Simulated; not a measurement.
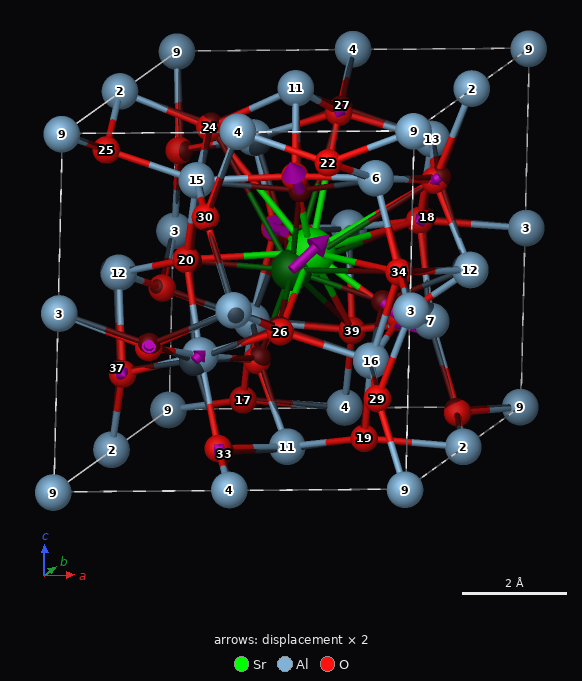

This is a relaxation of a defect cell of composition SrAl15O24. The starting structure is drawn faded, the final one solid; purple arrows show the displacements, magnified 2 times.

The picture is a ball-and-stick view of the cell of the calculation (origin shifted), seen slightly off an axis.

The calculation used DFT PBEsol, scalar-relativistic, plane waves, PAW. (plane-wave cutoff 420 eV; k-point mesh 2 × 2 × 2; occupations gaussian; smearing width 0.02 eV; mesh shifted by (0.5, 0.5, 0.5); collinear spin; atoms relaxed in a fixed cell; force threshold 0.03 eV/Å; at most 40 steps)

Q: What did the optimiser do to the structure, and how much energy did it gain?

A: The energy falls by 7.923 eV per cell of the calculation in 6 geometry steps. Largest force component: 9.6 eV/Å at the start, 0.016 eV/Å at the end. The largest move is that of the Sr atom, 0.52 Å along [1 1 1]. By element the largest moves are Sr 0.52 Å, O 0.45 Å, Al 0.15 Å. The cell doesn't change. Some distances before and after: O–Sr 3.438 → 2.876 Å, O–Sr 1.974 → 2.450 Å, Al–Sr 2.657 → 3.029 Å, O–Sr 1.861 → 2.136 Å. Among the angles between lasting bonds that change: Sr–O–Al 132.2° → 109.7°, Al–O–Al 132.2° → 151.5°, Sr–O–Al 120.3° → 102.6°. Cost: 68 s on 8 threads of Intel(R) Xeon(R) Processor @ 2.50GHz (Skylake/Cascade Lake) (shared host), peak memory 1.2 GiB.

Limits of the set-up: the k-point mesh may be coarse for a cell with partly filled bands; the periodic images lie only 7.0 Å apart, so the values are limited by the cell's size.
